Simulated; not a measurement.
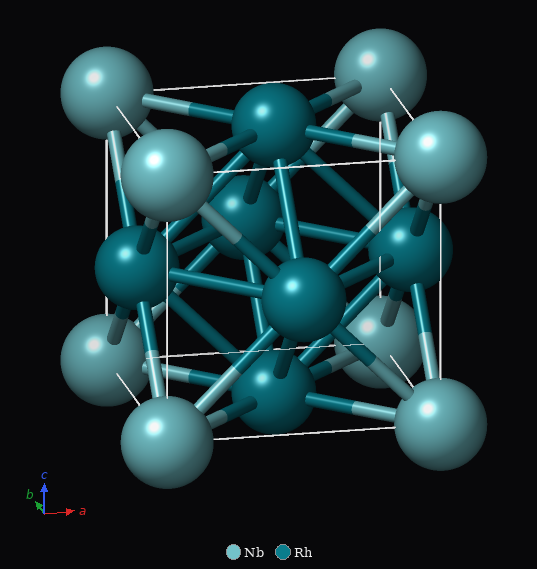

The crystal in a ball-and-stick representation, seen slightly off an axis. One conventional unit cell is framed, with atoms on its boundary repeated.

NbRh₃, Cu₃Au (L1₂) type, space group Pm-3m (No. 221), a = 3.892 Å, b = 3.892 Å, c = 3.892 Å, α = 90.00°, β = 90.00°, γ = 90.00°. The structure was taken from a structure as deposited in the Crystallography Open Database. Earlier steps of the study may have refined or changed the cell and positions. An electronic-structure calculation with the program was run on it.

This one geometry was computed with an electronic-structure code (DFT, plane waves, PAW) at four levels of theory: PBE, PBEsol, PBE with spin-orbit coupling and r2SCAN.

**Which level gives the highest pressure at this volume, and what does that say about its equilibrium volume?**

Highest: PBE (0.0 GPa) and PBE with spin-orbit coupling (0.1 GPa), which points to the largest equilibrium volume. Lowest, with the smallest volume: PBEsol (-9.3 GPa). Levels within 0.5 GPa of each other can't be told apart.

**How does the band gap change with the level of theory?**

All levels give a metal.

**Collect the results in a table.**

| level | cutoff (eV) | k-mesh of the run's cell | gap (eV) | pressure (GPa) |
| --- | --- | --- | --- | --- |
| PBE | 420 | 12×12×12 | metal | 0.0 |
| PBEsol | 420 | 12×12×12 | metal | -9.3 |
| PBE with spin-orbit coupling | 420 | 12×12×12 | metal | 0.1 |
| r2SCAN | 500 | 12×12×12 | metal | -5.1 |

Gaps are taken on the k-mesh or band path of each run.

Wall times with 4 atoms in the input: PBE single point, 27 s; PBEsol single point, 27 s; r2SCAN single point, 40 s; PBE single point with spin-orbit coupling, 55 s. They ran on one thread of Intel Xeon 6975P-C (Granite Rapids). Launch command: `dft run input.yaml --threads 1 --pin off --max-ram 2560MiB --backend cpu --events-out ev --progress --plain --runs-dir out`. Each time covers all that its run computed. The hosts were shared, and the program was a development build.
